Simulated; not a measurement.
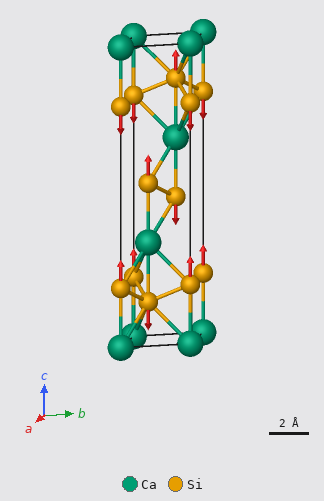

One vibrational mode of solid CaSi$_{2}$ at the zone centre. The red arrows are the displacements of the atoms (eigenvector over the root of the mass), of arbitrary overall length and sign. Style: ball-and-stick. Shown: the conventional cell (3 times the calculation's cell), slightly off an axis. Lengths and directions refer to the drawn axes.

Method: DFT PBEsol, scalar-relativistic, plane waves, PAW.

The input:
```yaml
crystal:
  lattice:
    - [1.9047952697, 1.0997340617, 5.2198078511]
    - [-1.9047952697, 1.0997340617, 5.2198078511]
    - [0.0, -2.1994681234, 5.2198078511]
  atoms:
    - { symbol: Ca, position: [0.0, 0.0, 0.0] }
    - { symbol: Si, position: [0.802408773, 0.802408773, 0.802408773] }
    - { symbol: Si, position: [0.197591227, 0.197591227, 0.197591227] }
basis:
  ecutwfc: 420
kpoints:
  mp_grid: { grid: [12, 12, 12] }
hamiltonian:
  xc: pbesol
scf:
  occupations: { method: fermi_dirac, width: 0.15 }
output:
  eigenvalues: true
phonons:
  method: dfpt
  eigenvectors: true
```

Launched with:
```bash
dft run input.yaml --threads 1 --pin off --max-ram 4096MiB --backend cpu --events-out ev --progress --plain --runs-dir out
```

The frequencies depend somewhat on the k-mesh and the smearing.

> Give the symmetry, activity and frequency of this mode.

This is the A₁g mode at 368 cm⁻¹, optical level 3 of 4, counted from below, Raman-active by symmetry. The Ca atoms stay at rest; all motion is along c; atoms of one kind move against one another, with no net shift of their sublattice.

Cost: the PBEsol phonon run behind this needed 1.8 min of wall time on one thread of Intel Xeon 6975P-C (Granite Rapids), with a peak memory of 1.6 GiB. The host was shared, so the time is rough. The program was a development build.
